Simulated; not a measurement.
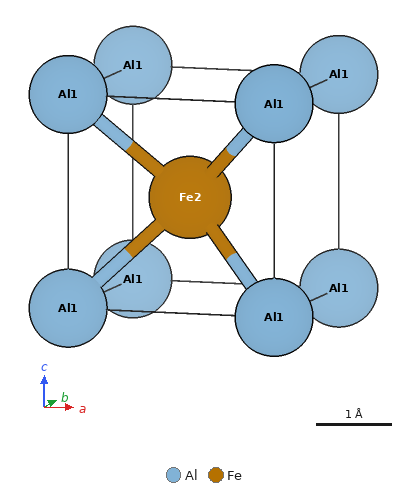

The input geometry of run 1 (ball-and-stick view of the cell of the calculation, seen slightly off an axis; atoms are numbered from 1 in the order of the input). An atom can appear more than once, as a periodic image. Near neighbours in the periodic cell (some may lie outside the picture): Al has 4 Fe at 2.23 Å; Fe has 4 Al at 2.23 Å.

# What a change does: single-point calculation on AlFe

System: AlFe (P4mm, 2 atoms in the cell).
Method of run 1: DFT PBEsol, scalar-relativistic, plane waves, PAW, spin-polarised.

The structure derives from an entry of the Crystallography Open Database. Text and figures count atoms from 1; the logs count them from 0 in places.

**Input, run 1**
```yaml
crystal:
  lattice:
    - [2.91, 0.0, 0.0]
    - [0.0, 2.91, 0.0]
    - [0.0, 0.0, 2.91]
  atoms:
    - { symbol: Al, position: [0.0, 0.0, 0.0] }
    - { symbol: Fe, position: [0.5, 0.293814433, 0.5], spin: 0.84 }
basis:
  ecutwfc: 420
kpoints:
  mp_grid: { grid: [16, 16, 16] }
hamiltonian:
  xc: pbesol
scf:
  occupations: { method: gaussian, width: 0.15 }
output:
  forces: true
  stress: true
  eigenvalues: true
  populations: true
magnetization:
  spin_polarized: true
```

Launched with:
```bash
dft run input.yaml --threads 1 --pin off --max-ram 2560MiB --backend cpu --events-out ev --progress --plain --runs-dir out
```

Hardware: 1 thread of Arm Neoverse V1, 24 GiB of memory available, shared host.

**Output, shortened to warnings, some set-up lines, iterations and results (run 1)**
```
Basis set: ecut = 420 eV, 461 PW (Γ), exchange–correlation on 40×40×40 points (8 copies of the dense FFT grid, shifted against one another)
Symmetry: 8 space group operations
k-points: 405 of 4096 (time reversal used)
Initial density: superposition of atomic densities (chi_scale 0.1, normalization cell)
[...]
SCF iter   1: F=—  HF=-4972.312075 eV  |F-HF|=—  |Δ(HF+E_count)|=         —  Δρ=6.26e-2 (↑5.02e-2 ↓6.26e-2)  dr2=1.88e0  dr2_m=6.17e-2  M=0.880 μB ∫|m|=0.956 μB  β_m=0.30  …
SCF iter   2: F=—  HF=-4971.685869 eV  |F-HF|=—  |Δ(HF+E_count)|=   6.26e-1  Δρ=2.49e-2 (↑2.49e-2 ↓2.41e-2)  dr2=4.27e-1  dr2_m=3.56e-2  M=0.862 μB ∫|m|=0.957 μB  β_m=0.35  …
SCF iter   3: F=—  HF=-4972.145159 eV  |F-HF|=—  |Δ(HF+E_count)|=   4.59e-1  Δρ=1.53e-2 (↑1.53e-2 ↓1.31e-2)  dr2=1.53e-1  dr2_m=1.16e-2  M=0.838 μB ∫|m|=0.940 μB  β_m=0.58  …
SCF iter   4: F=—  HF=-4972.791093 eV  |F-HF|=—  |Δ(HF+E_count)|=   6.46e-1  Δρ=9.59e-3 (↑4.97e-3 ↓9.59e-3)  dr2=5.34e-2  dr2_m=1.81e-3  M=0.780 μB ∫|m|=0.893 μB  β_m=0.79  …
SCF iter   5: F=—  HF=-4972.896496 eV  |F-HF|=—  |Δ(HF+E_count)|=   1.05e-1  Δρ=5.07e-3 (↑1.77e-3 ↓5.07e-3)  dr2=1.04e-2  dr2_m=7.51e-4  M=0.751 μB ∫|m|=0.862 μB  β_m=0.89  …
SCF iter   6: F=—  HF=-4972.903271 eV  |F-HF|=—  |Δ(HF+E_count)|=   6.78e-3  Δρ=2.15e-3 (↑2.15e-3 ↓1.00e-3)  dr2=1.85e-3  dr2_m=8.15e-5  M=0.737 μB ∫|m|=0.844 μB  β_m=0.95  …
SCF iter   7: F=—  HF=-4972.902989 eV  |F-HF|=—  |Δ(HF+E_count)|=   2.81e-4  Δρ=2.69e-4 (↑2.04e-4 ↓2.69e-4)  dr2=3.00e-5  dr2_m=7.31e-6  M=0.736 μB ∫|m|=0.843 μB  β_m=0.83  …
SCF iter   8: F=—  HF=-4972.902969 eV  |F-HF|=—  |Δ(HF+E_count)|=   2.06e-5  Δρ=1.62e-4 (↑8.51e-5 ↓1.62e-4)  dr2=1.19e-5  dr2_m=3.67e-7  M=0.736 μB ∫|m|=0.842 μB  β_m=0.87  …
SCF iter   9: F=—  HF=-4972.902966 eV  |F-HF|=—  |Δ(HF+E_count)|=   2.30e-6  Δρ=3.54e-5 (↑3.54e-5 ↓2.15e-5)  dr2=7.10e-7  dr2_m=1.47e-8  M=0.736 μB ∫|m|=0.842 μB  β_m=0.88  …
SCF iter  10: F=—  HF=-4972.902967 eV  |F-HF|=—  |Δ(HF+E_count)|=   1.47e-7  Δρ=8.71e-6 (↑8.71e-6 ↓4.45e-6)  dr2=2.97e-8  dr2_m=1.39e-9  M=0.736 μB ∫|m|=0.842 μB  β_m=0.85  …
SCF iter  11: F=-4972.902967 eV  HF=-4972.902967 eV  |F-HF|=3.28e-10  |Δ(HF+E_count)|=   5.38e-9  Δρ=8.51e-7 (↑8.51e-7 ↓6.25e-7)  dr2=4.27e-10  dr2_m=3.19e-11  M=0.736 μB …
SCF 1 converged in 11 iterations: F = -4972.902967 eV  dr2 = 4.27e-10
SCF converged after 11 iterations
Magnetization: 0.7359 μB (9.8679 up, 9.1321 down)
Absolute magnetization: 0.8418 μB (∫|ρ↑−ρ↓|, with the PAW one-centre terms)
Spin contamination: 0.0094 ħ² per cell (⟨S²⟩ above its minimum at these occupations)
Per-site moments (μB) at R_I (Å): [(-0.01848289372344624, 0.9191509903043564), (0.7380135969491836, 0.9191509903043564)]
Free energy (F): -4972.902967 eV
Harris-Foulkes:  -4972.902967 eV  (|F-HF|=3.28e-10)
Internal energy: -4972.874823 eV  (E = F + TS)
E sigma→0 (E₀):  -4972.888895 eV
Entropy (-TS):   -0.028144 eV (-14.072 meV/atom)
Fermi energy:    13.240956 eV
--- Per-component energies (eV) ---
  E_band       = -261.331667
  E_kinetic    = 384.456323
  E_local      = -2822.202323  (includes V_loc(G=0)·N_el)
  E_nonlocal   = 230.139532
  E_hartree    = 1216.870823
  E_xc         = -158.958155
  E_vxc        = -183.697687  (∫ρ·V_xc dr)
  E_paw        = -1791.191526  (= ΣΔE_a)
  E_vpaw       = -303.770874  (= ΣTr[D̂ρ^β])
  E_aug_tail   = 0.000774  (compensation charges beyond the density's cutoff)
  E_ewald      = -2032.188611
  E_core_change = 0.198341  (= ΣΔE_core)
  E_smearing   = -0.028144  (= −TS)
  E_closure    = -0.000000  (closes the sum)
  Σ components = -4972.902967   (vs F -4972.902967, Δ=0.00e0)
--- Forces (eV/Å), atoms counted from 1 ---
  atom   1  Al     0.00000000    -3.53021688     0.00000000
  atom   2  Fe    -0.00000000     3.53020467     0.00000000
  max |Σ_I F_I| component: 1.22e-5 eV/Å
--- Stress (GPa, compression-positive) ---
       18.277913       0.000000       0.000000
        0.000000      -6.035530       0.000000
        0.000000       0.000000      18.277913
  P = ⅓ Tr σ = 10.1734 GPa (101.734 kbar)
--- Löwdin populations: 2 sites ---
  site symbol       q [e]    m [muB]
     0     Al      3.0912    -0.0624
     1     Fe     15.7480     0.7999
  spilling = 0.008464 (of n_electrons = 19.000000)
```

For run 2 the input was changed thus:
```diff
-    - { symbol: Fe, position: [0.5, 0.293814433, 0.5], spin: 0.84 }
+    - { symbol: Fe, position: [0.5, 0.293814433, 0.3969072165], spin: 0.84 }
```

What does this change do to the results?

With the same functional and potentials, run 2 lies 305.7 meV per atom higher. The pressure goes from 10.17 to 18.75 GPa. The largest force goes from 3.530 to 6.077 eV/Å. The SCF takes 12 iterations against 11. The irreducible k-points go from 405 to 1170. On the same kind of shared host run 2 took about 3 times as long.

**Output, shortened to warnings, some set-up lines, iterations and results (run 2)**
```
Basis set: ecut = 420 eV, 461 PW (Γ), exchange–correlation on 40×40×40 points (8 copies of the dense FFT grid, shifted against one another)
Symmetry: 2 space group operations
k-points: 1170 of 4096 (time reversal used)
Initial density: superposition of atomic densities (chi_scale 0.1, normalization cell)
[...]
SCF iter   1: F=—  HF=-4971.510875 eV  |F-HF|=—  |Δ(HF+E_count)|=         —  Δρ=6.34e-2 (↑4.98e-2 ↓6.34e-2)  dr2=1.89e0  dr2_m=7.39e-2  M=0.883 μB ∫|m|=0.958 μB  β_m=0.30  …
SCF iter   2: F=—  HF=-4970.968389 eV  |F-HF|=—  |Δ(HF+E_count)|=   5.42e-1  Δρ=2.75e-2 (↑2.67e-2 ↓2.75e-2)  dr2=5.45e-1  dr2_m=4.13e-2  M=0.866 μB ∫|m|=0.958 μB  β_m=0.36  …
SCF iter   3: F=—  HF=-4971.495087 eV  |F-HF|=—  |Δ(HF+E_count)|=   5.27e-1  Δρ=1.50e-2 (↑1.50e-2 ↓1.45e-2)  dr2=1.59e-1  dr2_m=1.18e-2  M=0.838 μB ∫|m|=0.937 μB  β_m=0.56  …
SCF iter   4: F=—  HF=-4972.152146 eV  |F-HF|=—  |Δ(HF+E_count)|=   6.57e-1  Δρ=9.62e-3 (↑5.57e-3 ↓9.62e-3)  dr2=5.95e-2  dr2_m=1.50e-3  M=0.785 μB ∫|m|=0.895 μB  β_m=0.78  …
SCF iter   5: F=—  HF=-4972.283234 eV  |F-HF|=—  |Δ(HF+E_count)|=   1.31e-1  Δρ=5.51e-3 (↑2.31e-3 ↓5.51e-3)  dr2=1.36e-2  dr2_m=7.18e-4  M=0.755 μB ∫|m|=0.865 μB  β_m=0.89  …
SCF iter   6: F=—  HF=-4972.291858 eV  |F-HF|=—  |Δ(HF+E_count)|=   8.62e-3  Δρ=1.98e-3 (↑1.98e-3 ↓9.71e-4)  dr2=1.57e-3  dr2_m=6.59e-5  M=0.742 μB ∫|m|=0.848 μB  β_m=0.94  …
SCF iter   7: F=—  HF=-4972.291604 eV  |F-HF|=—  |Δ(HF+E_count)|=   2.54e-4  Δρ=3.74e-4 (↑3.74e-4 ↓2.32e-4)  dr2=3.01e-5  dr2_m=1.47e-5  M=0.741 μB ∫|m|=0.846 μB  β_m=0.87  …
SCF iter   8: F=—  HF=-4972.291587 eV  |F-HF|=—  |Δ(HF+E_count)|=   1.61e-5  Δρ=1.40e-4 (↑1.03e-4 ↓1.40e-4)  dr2=9.84e-6  dr2_m=1.22e-7  M=0.740 μB ∫|m|=0.845 μB  β_m=0.85  …
SCF iter   9: F=—  HF=-4972.291585 eV  |F-HF|=—  |Δ(HF+E_count)|=   2.38e-6  Δρ=1.59e-5 (↑1.59e-5 ↓1.45e-5)  dr2=1.43e-7  dr2_m=2.57e-8  M=0.740 μB ∫|m|=0.845 μB  β_m=0.83  …
SCF iter  10: F=—  HF=-4972.291585 eV  |F-HF|=—  |Δ(HF+E_count)|=   1.77e-7  Δρ=1.39e-5 (↑1.39e-5 ↓1.09e-5)  dr2=1.26e-7  dr2_m=3.03e-9  M=0.740 μB ∫|m|=0.845 μB  β_m=0.82  …
SCF iter  11: F=—  HF=-4972.291585 eV  |F-HF|=—  |Δ(HF+E_count)|=   4.22e-8  Δρ=2.59e-6 (↑1.55e-6 ↓2.59e-6)  dr2=3.28e-9  dr2_m=2.60e-10  M=0.740 μB ∫|m|=0.845 μB  β_m=0.77  …
SCF iter  12: F=-4972.291585 eV  HF=-4972.291585 eV  |F-HF|=4.89e-9  |Δ(HF+E_count)|=  4.48e-10  Δρ=2.69e-6 (↑2.38e-6 ↓2.69e-6)  dr2=5.25e-9  dr2_m=5.66e-11  M=0.740 μB …
SCF 1 converged in 12 iterations: F = -4972.291585 eV  dr2 = 5.25e-9
SCF converged after 12 iterations
Magnetization: 0.7404 μB (9.8702 up, 9.1298 down)
Absolute magnetization: 0.8449 μB (∫|ρ↑−ρ↓|, with the PAW one-centre terms)
Spin contamination: 0.0096 ħ² per cell (⟨S²⟩ above its minimum at these occupations)
Per-site moments (μB) at R_I (Å): [(-0.013563878567363295, 0.8435675427808819), (0.7138670967038219, 0.8435675427808819)]
Free energy (F): -4972.291585 eV
Harris-Foulkes:  -4972.291585 eV  (|F-HF|=4.89e-9)
Internal energy: -4972.265372 eV  (E = F + TS)
E sigma→0 (E₀):  -4972.278478 eV
Entropy (-TS):   -0.026214 eV (-13.107 meV/atom)
Fermi energy:    13.198312 eV
--- Per-component energies (eV) ---
  E_band       = -261.946460
  E_kinetic    = 385.994452
  E_local      = -2836.390839  (includes V_loc(G=0)·N_el)
  E_nonlocal   = 231.363062
  E_hartree    = 1223.122340
  E_xc         = -159.156676
  E_vxc        = -183.925819  (∫ρ·V_xc dr)
  E_paw        = -1792.118505  (= ΣΔE_a)
  E_vpaw       = -305.237863  (= ΣTr[D̂ρ^β])
  E_aug_tail   = 0.000770  (compensation charges beyond the density's cutoff)
  E_ewald      = -2025.278315
  E_core_change = 0.198341  (= ΣΔE_core)
  E_smearing   = -0.026214  (= −TS)
  E_closure    = 0.000000  (closes the sum)
  Σ components = -4972.291585   (vs F -4972.291585, Δ=0.00e0)
--- Forces (eV/Å), atoms counted from 1 ---
  atom   1  Al     0.00000000    -4.54572956    -4.03261574
  atom   2  Fe     0.00000000     4.54570103     4.03259381
  max |Σ_I F_I| component: 2.85e-5 eV/Å
--- Stress (GPa, compression-positive) ---
       35.466973       0.000000       0.000000
        0.000000       1.160905      21.616648
        0.000000      21.616643      19.628751
  P = ⅓ Tr σ = 18.7522 GPa (187.522 kbar)
--- Löwdin populations: 2 sites ---
  site symbol       q [e]    m [muB]
     0     Al      3.0632    -0.0608
     1     Fe     15.7745     0.8027
  spilling = 0.008540 (of n_electrons = 19.000000)
```

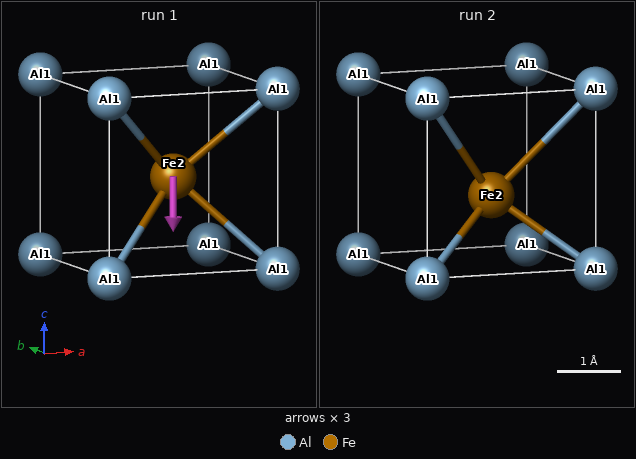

The two input geometries at one scale (ball-and-stick view of the cell of the calculation, seen slightly off an axis). The pink arrows on the first give the shifts of the atoms relative to the cell, magnified 3 times. Fe2 moves most: 0.30 Å. Al stays in place. The cell stays as it was. Among the contacts that change: Al1–Fe2 2.228 → 2.435 Å.

**The two runs side by side**

```tsv
quantity	run 1	run 2
outcome	converged	converged
free energy per atom (eV)	−2486.4515	−2486.1458
energy per atom, smearing taken to zero (eV)	−2486.4444	−2486.1392
gap on the mesh (eV)	0.00	0.00
net moment of the cell (μB)	0.74	0.74
absolute moment of the cell (μB)	0.84	0.84
pressure (GPa)	10.17	18.75
largest force (eV/Å)	3.530	6.077
SCF iterations	11	12
irreducible k-points	405	1170
plane waves at Γ	461	461
wall time (shared host)	48 s	2.4 min
```
